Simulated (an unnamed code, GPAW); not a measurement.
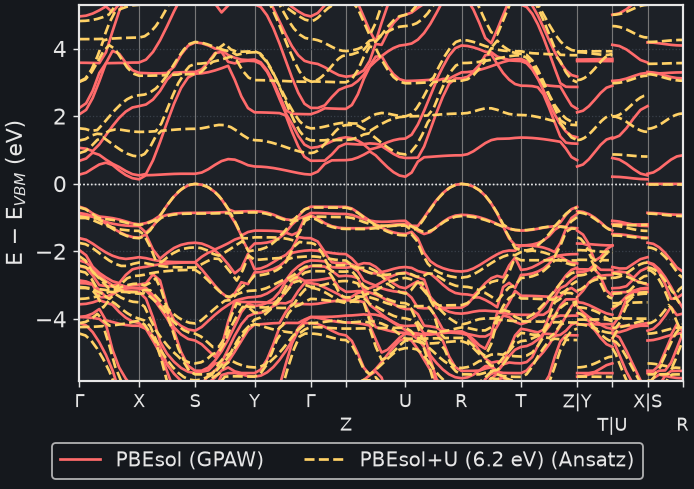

Band structures of Ta$_{2}$O$_{5}$, space group Pmmm, 7 atoms in the cell (a = 3.68 Å, b = 3.90 Å, c = 6.22 Å, α = 90.00°, β = 90.00°, γ = 90.00°), by two methods on the same cell. Each is counted from its own valence-band top.

Question: How do the methods compare?

Answer: PBEsol (GPAW) gives a gap of 0.14 eV along the path and PBEsol+U (6.2 eV) (unnamed code) gives a gap of 0.81 eV along the path.

Settings. PBEsol (GPAW): PAW data sets generated in the run's folder for this functional, no spin polarisation, no spin-orbit coupling, 5×5×3 k mesh, 800 eV cutoff, Fermi-Dirac smearing of 0.05 eV (GPAW 26.7.0). PBEsol+U (6.2 eV) (unnamed code): Ta d U = 6.2 eV, unnamed-code PAW, no spin polarisation, no spin-orbit coupling, 7×7×5 k mesh, 420 eV cutoff, Fermi-Dirac smearing of 0.05 eV (unnamed code).

In reduced coordinates of the cell that was run, X is (0.5, 0, 0), S is (0.5, 0.5, 0), Y is (0, 0.5, 0), Z is (0, 0, 0.5), U is (0.5, 0, 0.5), R is (0.5, 0.5, 0.5) and T is (0, 0.5, 0.5). The two runs differ in program as well. The cell is at 6 GPa in PBEsol+U (6.2 eV) (unnamed code) and 3 GPa in PBEsol (GPAW). Spin-orbit coupling is left out, which matters for Ta. PBEsol+U (6.2 eV) (unnamed code): the PAW data sets were made with another functional. LDA, GGA and most meta-GGA functionals understate gaps.

Wall time of the runs with 7 atoms in the input: PBEsol+U band structure in the unnamed code, 6.9 s on 4 threads of Arm Neoverse V2. The hosts were shared, so the times are rough. The unnamed code was a development build.
